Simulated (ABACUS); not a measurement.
# Energy of Ir along an even scaling of the cell

System: Ir (Fm-3m, 1 atom in the cell).
Method: Kohn-Sham DFT of a periodic cell, PBE, PseudoDojo NC SR 0.4.1 PBE standard, no spin polarisation (ABACUS 3.10.1).

The 7 runs differ only in the geometry, by an even scaling of the cell at fixed fractional positions. The structure derives from an entry of the Crystallography Open Database.

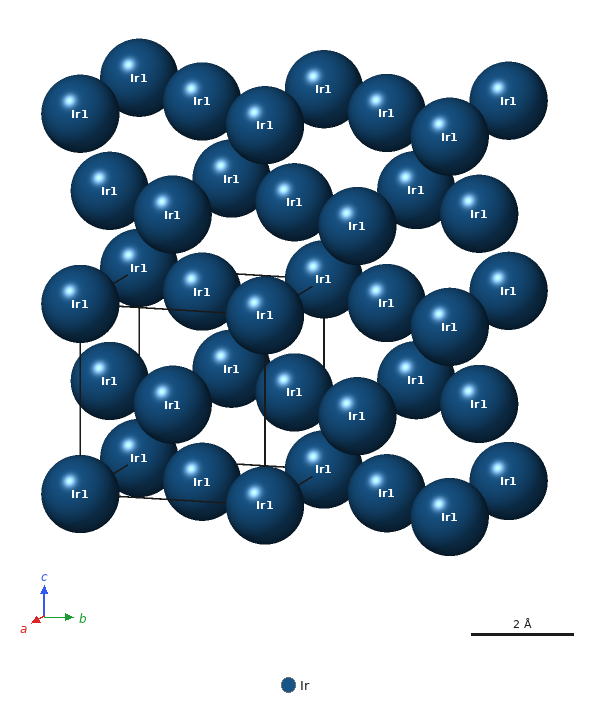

Figure 1. The structure of run 4 (spheres-only view of the cell 4 times as large as that of the calculation, set on its symmetry axes, repeated 1 × 2 × 2, seen slightly off an axis; atoms are numbered from 1 in the order of the input).

**Input of run 4**
```
INPUT_PARAMETERS
suffix              Ir
calculation         scf
basis_type          pw
pseudo_dir          ./
symmetry            1
dft_functional      pbe
ecutwfc             68
pseudo_rcut         10
nspin               1
nbands              13
ks_solver           dav
smearing_method     fd
smearing_sigma      0.00367493
scf_thr             1e-08
scf_nmax            100
mixing_type         broyden
mixing_beta         0.7
cal_force           1
cal_stress          1
kpar                4
```

**File STRU of run 4**
```
ATOMIC_SPECIES
Ir 192.2170 Ir.upf

LATTICE_CONSTANT
1.8897261246

LATTICE_VECTORS
0.0000000000 1.9156000000 1.9156000000
1.9156000000 0.0000000000 1.9156000000
1.9156000000 1.9156000000 0.0000000000

ATOMIC_POSITIONS
Direct

Ir
0.0
1
0.0000000000 0.0000000000 0.0000000000 1 1 1
```

**File KPT of run 4**
```
K_POINTS
0
Gamma
12 12 12 0 0 0
```

Command:
```bash
OMP_NUM_THREADS=1 mpirun -np 4 abacus > log
```

Lattice vectors (Å) and fractional positions of run 4:
```
   0.000000    1.915600    1.915600
   1.915600    0.000000    1.915600
   1.915600    1.915600    0.000000
Ir  0.000000  0.000000  0.000000
```

Run 2 differs from it as follows:
```diff
-0.0000000000 1.9156000000 1.9156000000
-1.9156000000 0.0000000000 1.9156000000
-1.9156000000 1.9156000000 0.0000000000
+0.0000000000 1.8897103398 1.8897103398
+1.8897103398 0.0000000000 1.8897103398
+1.8897103398 1.8897103398 0.0000000000
```

**Results, with one run withheld**

| run | volume per atom (Å³) | free energy per atom, from the lowest run given (meV) | pressure (GPa) |
| --- | --- | --- | --- |
| 1 | 13.215 | 138.31 | 39.33 |
| 2 | 13.496 | ? | ? |
| 3 | 13.778 | 37.23 | 18.93 |
| 4 | 14.059 | 11.54 | 10.39 |
| 5 | 14.340 | 0.00 | 2.80 |
| 6 | 14.621 | 1.02 | −3.94 |
| 7 | 14.902 | 13.20 | −9.93 |

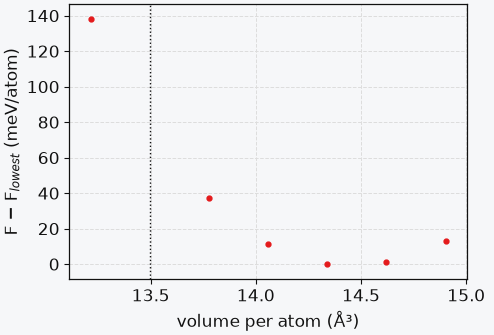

Figure 2. Free energy per atom of the runs given; the dotted line marks run 2.

Fit the runs given and predict run 2.

A cubic polynomial in V^(−2/3) (the Birch–Murnaghan form), fitted to the 6 runs given, misses them by at most 0.02 meV per atom. With x = V^(−2/3) − 0.17106 Å⁻², it reads F = 7.1374 + 6445.4 x + 1.2817e+06 x² + 3.5909e+06 x³ (meV per atom). At run 2 it gives 78.91 meV per atom, and the run itself gives 78.82. The slope of the fit gives a pressure −dF/dV of 28.59 GPa there, and the run prints 28.53 GPa. The two needn't agree exactly: the fit is approximate, and the printed stress is taken on a finite basis. The fit has its minimum at 14.455 Å³ per atom, where V d²F/dV² gives 351 GPa: the bulk modulus at this level, since symmetry fixes the shape and the positions.

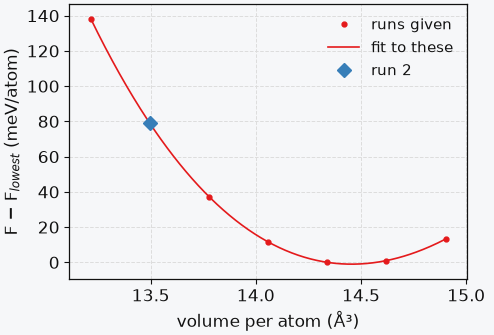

Figure 3. The fit and the withheld run.

**Some lines of the output (run 2)**
```
[...]
                          Volume (Bohr^3) = 91.0778
                             Volume (A^3) = 13.4963
 E_Fermi        2.0519293108         27.9179305207
 E_Fermi        2.0148189316         27.4130179079
 E_Fermi        2.0234823365         27.5308895792
 E_Fermi        2.0224944220         27.5174483129
 E_Fermi        2.0224746873         27.5171798077
 E_KS(sigma->0) -230.3145501161      -3133.5902138854
 E_Fermi        2.0225059938         27.5176057553
 final etot is -3133.5923996 eV
 EFERMI = 27.517605755 eV
 TOTAL-PRESSURE: 285.331524 KBAR
 !FINAL_ETOT_IS -3133.5923995994835423 eV
```

Notes: Spin–orbit coupling is left out, which matters for Ir.

Time and hardware: 7 timed runs behind this (PBE equation of state) took 9 to 11 s of wall time each (median 10 s), on 4 MPI ranks of AMD EPYC 7571. The hosts were shared, so the times are rough.
